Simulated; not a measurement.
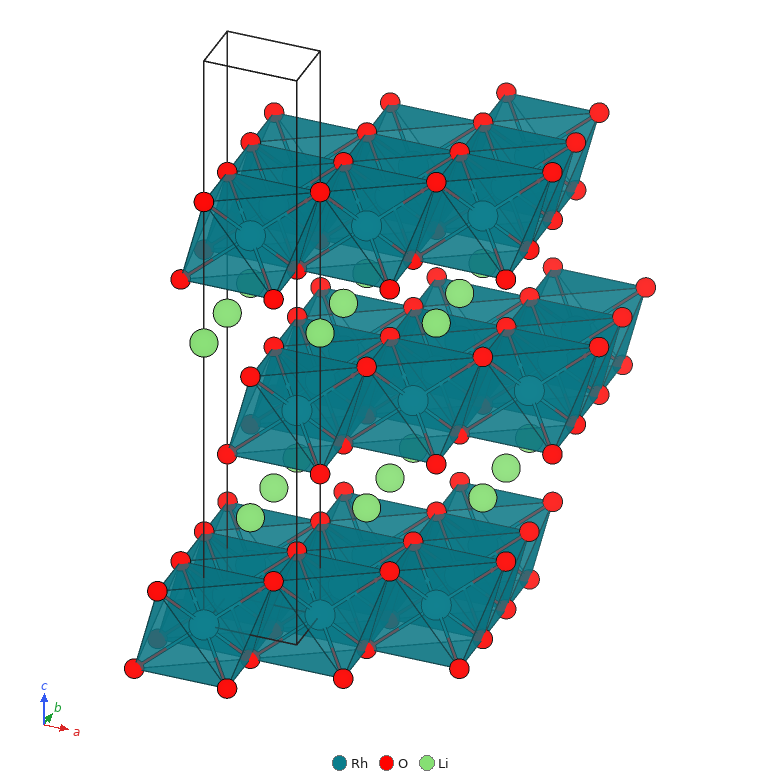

Polyhedra are drawn about Rh (bonds: O–Rh below 2.4 Å); other atoms are plain spheres.

System LiRhO₂ (space group R-3m, No. 166); source of the atomic positions: the input geometry of an electronic-structure calculation (not necessarily at equilibrium).

Sharing among the drawn polyhedra:

```tsv
site	polyhedron	corner-sharing neighbours	edge-sharing	face-sharing	bond (Å)
Rh	RhO6 octahedron	0	6	0	2.11
```

They form layers of edge-sharing octahedra parallel to (001). Their corner atoms also have Li as close neighbours (those links are not drawn).

Run time: the run behind this (8 atoms in its input) took 12 s on 2 threads (processor not recorded). The program was a development build.
